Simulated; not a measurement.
**Sr7Ti6GaO21: geometry relaxation (part 4 of 4)**

Continued. System: Sr7Ti6GaO21 (defect cell, 35 atoms in the cell). Method: DFT PBEsol, scalar-relativistic, plane waves, PAW, spin-polarised; cutoff 420 eV, 3×3×3 k-mesh, Gaussian smearing of 0.02 eV, collinear spins. The structure derives from a Materials Project entry. It belongs to a series of runs on one base structure; here: Ga_Ti, charge +0, atoms relaxed at the host's cell.

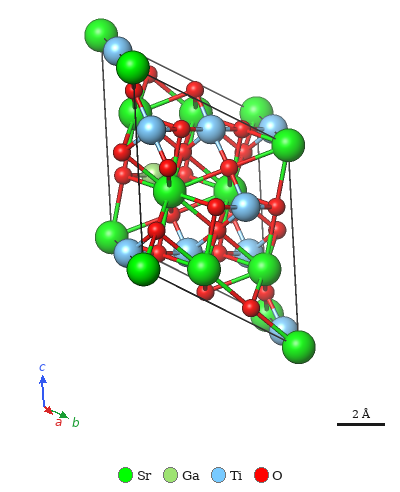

Fig. 1: The geometry at step 6 of the log (ball-and-stick view of the cell of the calculation, seen slightly off an axis).

### Trajectory as extended XYZ, continued
```
35
Lattice="-3.8911 3.8911 -3.8911 7.7823 3.8911 0.0000 0.0000 -7.7823 -3.8911" Properties=species:S:1:pos:R:3:forces:R:3 step=5 energy=-54864.31650
Sr   -0.0020    3.8844   -3.8965    0.0036   0.0152   0.0038
Sr    3.8858   -3.8892   -3.8844    0.0038  -0.0036  -0.0152
Sr    0.0000    0.0000   -3.8911    0.0000   0.0000   0.0000
Sr    3.8844   -0.0053   -3.8892    0.0152   0.0038  -0.0036
Sr    3.8979    3.8965   -3.8931   -0.0152  -0.0038   0.0036
Sr    0.0053   -0.0020   -0.0068   -0.0038   0.0036   0.0152
Sr    0.0020   -3.8844   -3.8858   -0.0036  -0.0152  -0.0038
Ga    1.9456   -1.9456   -1.9456    0.0000   0.0000   0.0000
Ti    1.9567    1.9143   -1.9485    0.0606  -0.0326   0.0099
Ti   -1.9567   -1.9143   -5.8337   -0.0606   0.0326  -0.0099
Ti    1.9426   -1.9567   -5.8054    0.0099  -0.0606   0.0326
Ti    1.9143    1.9426   -5.8478   -0.0326   0.0099  -0.0606
Ti    5.8680    1.9485   -1.9344    0.0326  -0.0099   0.0606
Ti   -1.9426    1.9567   -1.9769   -0.0099   0.0606  -0.0326
O     1.9516    0.0224   -1.9513   -0.0174  -0.0469  -0.0098
O     1.9547    3.8811   -1.9534   -0.0084   0.0941  -0.0172
O    -1.9516   -0.0224   -5.8310    0.0174   0.0469   0.0098
O     1.9467   -0.0059   -5.8499    0.0063   0.0134  -0.0055
O     5.8367    0.0000   -1.9456    0.0000   0.0000   0.0000
O     5.8356    3.8970   -1.9324   -0.0063  -0.0134   0.0055
O    -1.9547   -3.8811   -5.8289    0.0084  -0.0941   0.0172
O     1.9399   -1.9516   -3.9135   -0.0098   0.0174   0.0469
O     1.9587    1.9467   -3.8970    0.0055   0.0063   0.0134
O     1.9456   -5.8367   -3.8911    0.0000   0.0000   0.0000
O     1.9377    5.8276   -3.8811   -0.0172   0.0084  -0.0941
O     5.8445   -1.9364   -3.9011    0.0172  -0.0084   0.0941
O    -1.9587   -1.9467   -3.8853   -0.0055  -0.0063  -0.0134
O    -1.9399    1.9516   -3.8688    0.0098  -0.0174  -0.0469
O    -0.0224   -1.9399   -1.9396    0.0469   0.0098  -0.0174
O     0.0059    1.9587   -1.9445   -0.0134   0.0055   0.0063
O     3.8811    1.9377   -5.8459    0.0941  -0.0172   0.0084
O    -0.0059   -1.9587   -5.8378    0.0134  -0.0055  -0.0063
O     3.9135   -1.9513   -1.9516   -0.0469  -0.0098   0.0174
O     3.9011    1.9534   -1.9364   -0.0941   0.0172  -0.0084
O     3.8911   -1.9456   -5.8367    0.0000   0.0000   0.0000
35
Lattice="-3.8911 3.8911 -3.8911 7.7823 3.8911 0.0000 0.0000 -7.7823 -3.8911" Properties=species:S:1:pos:R:3:forces:R:3 step=6 energy=-54864.32037
Sr    0.0013    3.8912   -3.8937   -0.0004  -0.0073   0.0068
Sr    3.8886   -3.8925   -3.8912    0.0068   0.0004   0.0073
Sr    0.0000    0.0000   -3.8911    0.0000   0.0000   0.0000
Sr    3.8912   -0.0026   -3.8925   -0.0073   0.0068   0.0004
Sr    3.8911    3.8937   -3.8898    0.0073  -0.0068  -0.0004
Sr    0.0026    0.0013    0.0000   -0.0068  -0.0004  -0.0073
Sr   -0.0013   -3.8912   -3.8886    0.0004   0.0073  -0.0068
Ga    1.9456   -1.9456   -1.9456    0.0000   0.0000   0.0000
Ti    1.9585    1.9093   -1.9485    0.0421   0.0037  -0.0151
Ti   -1.9585   -1.9093   -5.8338   -0.0421  -0.0037   0.0151
Ti    1.9426   -1.9585   -5.8004   -0.0151  -0.0421  -0.0037
Ti    1.9093    1.9426   -5.8496    0.0037  -0.0151  -0.0421
Ti    5.8730    1.9485   -1.9327   -0.0037   0.0151   0.0421
Ti   -1.9426    1.9585   -1.9819    0.0151   0.0421   0.0037
O     1.9500    0.0217   -1.9533   -0.0100  -0.0527   0.0054
O     1.9543    3.8871   -1.9563   -0.0102   0.0164  -0.0065
O    -1.9500   -0.0217   -5.8290    0.0100   0.0527  -0.0054
O     1.9473   -0.0057   -5.8515    0.0085   0.0094   0.0027
O     5.8367    0.0000   -1.9456    0.0000   0.0000   0.0000
O     5.8350    3.8968   -1.9307   -0.0085  -0.0094  -0.0027
O    -1.9543   -3.8871   -5.8259    0.0102  -0.0164   0.0065
O     1.9378   -1.9500   -3.9128    0.0054   0.0100   0.0527
O     1.9604    1.9473   -3.8968   -0.0027   0.0085   0.0094
O     1.9456   -5.8367   -3.8911    0.0000   0.0000   0.0000
O     1.9348    5.8280   -3.8871   -0.0065   0.0102  -0.0164
O     5.8475   -1.9368   -3.8951    0.0065  -0.0102   0.0164
O    -1.9604   -1.9473   -3.8854    0.0027  -0.0085  -0.0094
O    -1.9378    1.9500   -3.8694   -0.0054  -0.0100  -0.0527
O    -0.0217   -1.9378   -1.9412    0.0527  -0.0054  -0.0100
O     0.0057    1.9604   -1.9439   -0.0094  -0.0027   0.0085
O     3.8871    1.9348   -5.8455    0.0164  -0.0065   0.0102
O    -0.0057   -1.9604   -5.8384    0.0094   0.0027  -0.0085
O     3.9128   -1.9533   -1.9500   -0.0527   0.0054   0.0100
O     3.8951    1.9563   -1.9368   -0.0164   0.0065  -0.0102
O     3.8911   -1.9456   -5.8367    0.0000   0.0000   0.0000
35
Lattice="-3.8911 3.8911 -3.8911 7.7823 3.8911 0.0000 0.0000 -7.7823 -3.8911" Properties=species:S:1:pos:R:3:forces:R:3 step=7 energy=-54864.32179
Sr    0.0020    3.8892   -3.8922    0.0036  -0.0027   0.0013
Sr    3.8901   -3.8932   -3.8892    0.0013  -0.0036   0.0027
Sr    0.0000    0.0000   -3.8911    0.0000   0.0000   0.0000
Sr    3.8892   -0.0011   -3.8932   -0.0027   0.0013  -0.0036
Sr    3.8931    3.8922   -3.8891    0.0027  -0.0013   0.0036
Sr    0.0011    0.0020   -0.0019   -0.0013   0.0036  -0.0027
Sr   -0.0020   -3.8892   -3.8901   -0.0036   0.0027  -0.0013
Ga    1.9456   -1.9456   -1.9456    0.0000   0.0000   0.0000
Ti    1.9640    1.9062   -1.9504   -0.0129  -0.0014   0.0000
Ti   -1.9640   -1.9062   -5.8319    0.0129   0.0014   0.0000
Ti    1.9408   -1.9640   -5.7973    0.0000   0.0129   0.0014
Ti    1.9062    1.9408   -5.8551   -0.0014   0.0000   0.0129
Ti    5.8761    1.9504   -1.9272    0.0014   0.0000  -0.0129
Ti   -1.9408    1.9640   -1.9849    0.0000  -0.0129  -0.0014
O     1.9487    0.0190   -1.9516   -0.0070   0.0016  -0.0007
O     1.9506    3.8886   -1.9556    0.0026   0.0002  -0.0056
O    -1.9487   -0.0190   -5.8307    0.0070  -0.0016   0.0007
O     1.9495   -0.0039   -5.8492   -0.0011  -0.0022   0.0032
O     5.8367    0.0000   -1.9456    0.0000   0.0000   0.0000
O     5.8328    3.8951   -1.9331    0.0011   0.0022  -0.0032
O    -1.9506   -3.8886   -5.8267   -0.0026  -0.0002   0.0056
O     1.9395   -1.9487   -3.9101   -0.0007   0.0070  -0.0016
O     1.9580    1.9495   -3.8951   -0.0032  -0.0011  -0.0022
O     1.9456   -5.8367   -3.8911    0.0000   0.0000   0.0000
O     1.9355    5.8317   -3.8886   -0.0056  -0.0026  -0.0002
O     5.8467   -1.9406   -3.8937    0.0056   0.0026   0.0002
O    -1.9580   -1.9495   -3.8872    0.0032   0.0011   0.0022
O    -1.9395    1.9487   -3.8722    0.0007  -0.0070   0.0016
O    -0.0190   -1.9395   -1.9424   -0.0016   0.0007  -0.0070
O     0.0039    1.9580   -1.9417    0.0022  -0.0032  -0.0011
O     3.8886    1.9355   -5.8417    0.0002  -0.0056  -0.0026
O    -0.0039   -1.9580   -5.8406   -0.0022   0.0032   0.0011
O     3.9101   -1.9516   -1.9487    0.0016  -0.0007   0.0070
O     3.8937    1.9556   -1.9406   -0.0002   0.0056   0.0026
O     3.8911   -1.9456   -5.8367    0.0000   0.0000   0.0000
```

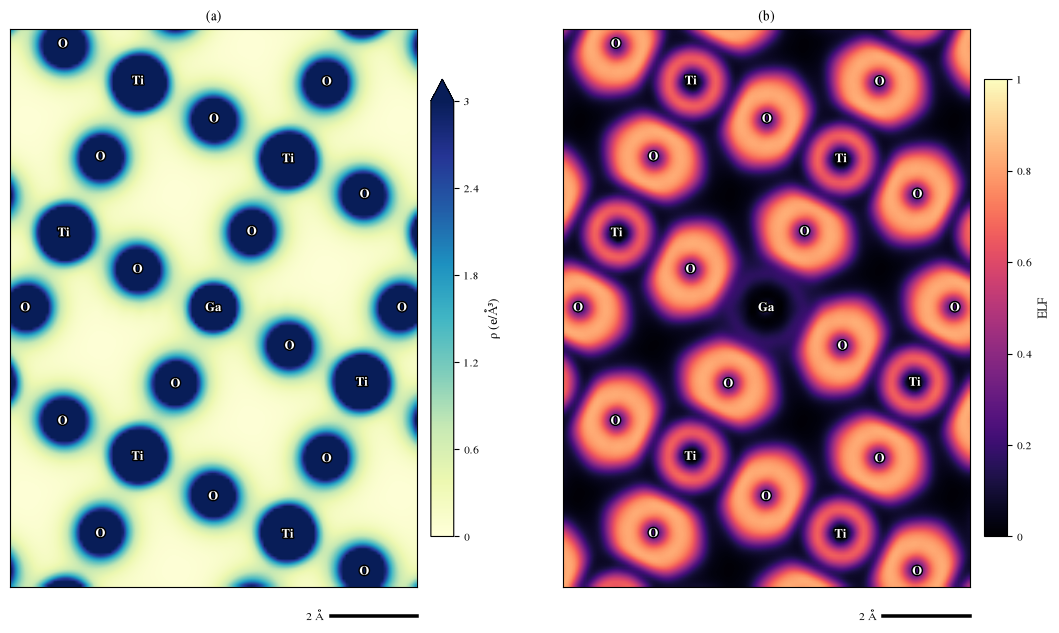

Fig. 2: (a) valence electron density; (b) ELF on the (101) plane of the calculation cell. Atoms in the plane: Ga, Ti and O. Ti–O (1.89 Å): ρ is about 0.84 e/Å³ halfway; the ELF is about 0.20 at the midpoint; no shared pair; the contact is polar. Ga–O (1.96 Å): ρ at the midpoint is about 0.62 e/Å³; the ELF is about 0.30 at the midpoint; a polar contact without a shared pair, in a metal. Ti–O (1.93 Å): the density is about 0.75 e/Å³ at the midpoint; the ELF is about 0.20 at the midpoint; a polar contact without a shared pair, in a metal. Ti–O (1.98 Å): ρ at the midpoint is about 0.66 e/Å³; the ELF is about 0.20 at the midpoint (a polar contact without a shared pair, in a metal). Away from the nuclei the density in this plane falls to 0.04 e/Å³ at its lowest. The strong features right at Ti lie inside the PAW spheres (semicore, d or f shells) and say nothing about bonding. In a PAW calculation such maps are meaningful between the atoms, not at the nuclei.

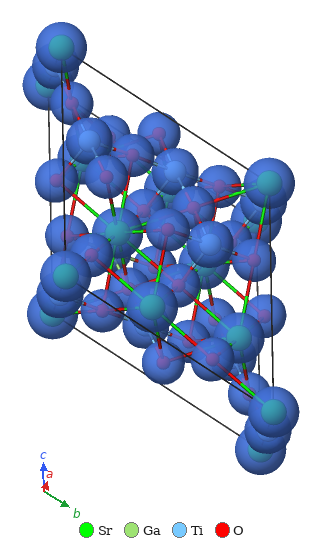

Fig. 3: Isosurface of the valence electron density at 1 e/Å³ (blue), seen at an oblique angle. Sticks mark near contacts. The outline is the calculation cell. At this value the density breaks into separate islands; it holds about 65 % of the electrons treated as valence (semicore included). It is pinched off along the Ti–O (1.89 Å), Ga–O (1.96 Å), Sr–O (2.74 Å) and Ti–O (1.93 Å) contacts. On the grid the lowest density along these lines, outside the cores, is 0.84 e/Å³ (Ti–O, 1.89 Å), 0.61 e/Å³ (Ga–O, 1.96 Å), 0.15 e/Å³ (Sr–O, 2.74 Å) and 0.75 e/Å³ (Ti–O, 1.93 Å).

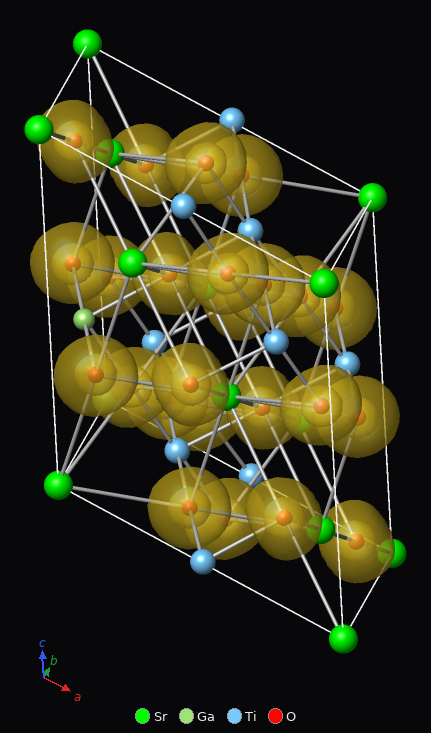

Fig. 4: Isosurface of the ELF at 0.75 (yellow), seen at an oblique angle. Only the valence region is drawn (cores and ρ < 0.01 e/Å³ removed). Sticks mark near contacts. The outline is the calculation cell. Profiles from the grid: Ti–O (1.89 Å): the ELF is about 0.20 at the midpoint (a polar contact without a shared pair, in a metal). Ga–O (1.96 Å): the ELF is about 0.30 at the midpoint; no shared pair; the contact is polar.

The run was set up as follows.

### Input
```yaml
crystal:
  lattice:
    - [-3.8911418677, 3.8911418677, -3.8911418677]
    - [7.7822837354, 3.8911418677, 0.0]
    - [0.0, -7.7822837354, -3.8911418677]
  atoms:
    - { symbol: Sr, position: [0.8571428571, 0.4285714286, 0.1428571429] }
    - { symbol: Sr, position: [0.1428571429, 0.5714285714, 0.8571428571] }
    - { symbol: Sr, position: [0.5714285714, 0.2857142857, 0.4285714286] }
    - { symbol: Sr, position: [0.4285714286, 0.7142857143, 0.5714285714] }
    - { symbol: Sr, position: [0.7142857143, 0.8571428571, 0.2857142857] }
    - { symbol: Sr, position: [0.0, 0.0, 0.0] }
    - { symbol: Sr, position: [0.2857142857, 0.1428571429, 0.7142857143] }
    - { symbol: Ga, position: [0.0714285714, 0.2857142857, 0.4285714286], spin: 0.143 }
    - { symbol: Ti, position: [0.3571428571, 0.4285714286, 0.1428571429] }
    - { symbol: Ti, position: [0.7857142857, 0.1428571429, 0.7142857143] }
    - { symbol: Ti, position: [0.6428571429, 0.5714285714, 0.8571428571] }
    - { symbol: Ti, position: [0.9285714286, 0.7142857143, 0.5714285714] }
    - { symbol: Ti, position: [0.2142857143, 0.8571428571, 0.2857142857] }
    - { symbol: Ti, position: [0.5, 0.0, 0.0] }
    - { symbol: O, position: [0.2142857143, 0.3571428571, 0.2857142857], spin: 0.143 }
    - { symbol: O, position: [0.5, 0.5, 0.0] }
    - { symbol: O, position: [0.9285714286, 0.2142857143, 0.5714285714], spin: 0.143 }
    - { symbol: O, position: [0.7857142857, 0.6428571429, 0.7142857143] }
    - { symbol: O, position: [0.0714285714, 0.7857142857, 0.4285714286] }
    - { symbol: O, position: [0.3571428571, 0.9285714286, 0.1428571429] }
    - { symbol: O, position: [0.6428571429, 0.0714285714, 0.8571428571] }
    - { symbol: O, position: [0.3571428571, 0.4285714286, 0.6428571429], spin: 0.143 }
    - { symbol: O, position: [0.6428571429, 0.5714285714, 0.3571428571] }
    - { symbol: O, position: [0.0714285714, 0.2857142857, 0.9285714286] }
    - { symbol: O, position: [0.9285714286, 0.7142857143, 0.0714285714] }
    - { symbol: O, position: [0.2142857143, 0.8571428571, 0.7857142857] }
    - { symbol: O, position: [0.5, 0.0, 0.5] }
    - { symbol: O, position: [0.7857142857, 0.1428571429, 0.2142857143], spin: 0.143 }
    - { symbol: O, position: [0.1428571429, 0.0714285714, 0.3571428571], spin: 0.143 }
    - { symbol: O, position: [0.4285714286, 0.2142857143, 0.0714285714] }
    - { symbol: O, position: [0.8571428571, 0.9285714286, 0.6428571429] }
    - { symbol: O, position: [0.7142857143, 0.3571428571, 0.7857142857] }
    - { symbol: O, position: [0.0, 0.5, 0.5], spin: 0.143 }
    - { symbol: O, position: [0.2857142857, 0.6428571429, 0.2142857143] }
    - { symbol: O, position: [0.5714285714, 0.7857142857, 0.9285714286] }
  host:
    lattice:
      - [3.8911418677, 0.0, 0.0]
      - [0.0, 3.8911418677, 0.0]
      - [0.0, 0.0, 3.8911418677]
    atoms:
      - { symbol: Sr, position: [0.0, 0.0, 0.0] }
      - { symbol: Ti, position: [0.5, 0.5, 0.5] }
      - { symbol: O, position: [0.5, 0.0, 0.5] }
      - { symbol: O, position: [0.5, 0.5, 0.0] }
      - { symbol: O, position: [0.0, 0.5, 0.5] }
basis:
  ecutwfc: 420
  xc_grid: 2
kpoints:
  mp_grid: { grid: [3, 3, 3], shift: [0.0, 0.0, 0.0] }
hamiltonian:
  xc: pbesol
scf:
  occupations: { method: gaussian, width: 0.02 }
  lower_state_search: "off"
output:
  forces: true
  stress: false
  eigenvalues: true
  populations: true
  charged_corrections: { defect_position: [0.07142857, 0.28571429, 0.42857143] }
  write_density: true
  write_potential: true
  elf: true
  volumetric_format: npy
magnetization:
  spin_polarized: true
relax:
  adjacent_minimum: "off"
  f_tol: 0.03
  max_steps: 40
```

Launch command:
```bash
dft run input.yaml --threads 8 --pin off --max-ram 16384MiB --backend cpu --events-out ev --progress --plain --runs-dir out
```

### Summary

| quantity | value |
| --- | --- |
| outcome | converged |
| electrons treated | 281 |
| free energy | −54864.3218 eV |
| Fermi energy | 9.723 eV |
| gap on the k-point mesh | none (metallic) |
| net moment of the cell | 0.00 μB |
| integrated absolute moment | 0.00 μB |
| final volume | 412.41 Å³ |
| largest force (length of the vector) at the end | 0.013 eV/Å |
| hardware | 8 threads of Arm Neoverse V1, 24 GiB of memory available, shared host |
| wall time | 2 min (CPU time 16 min) |
| peak memory | 2.7 GiB |

The program warns: starting moments were lost or changed.
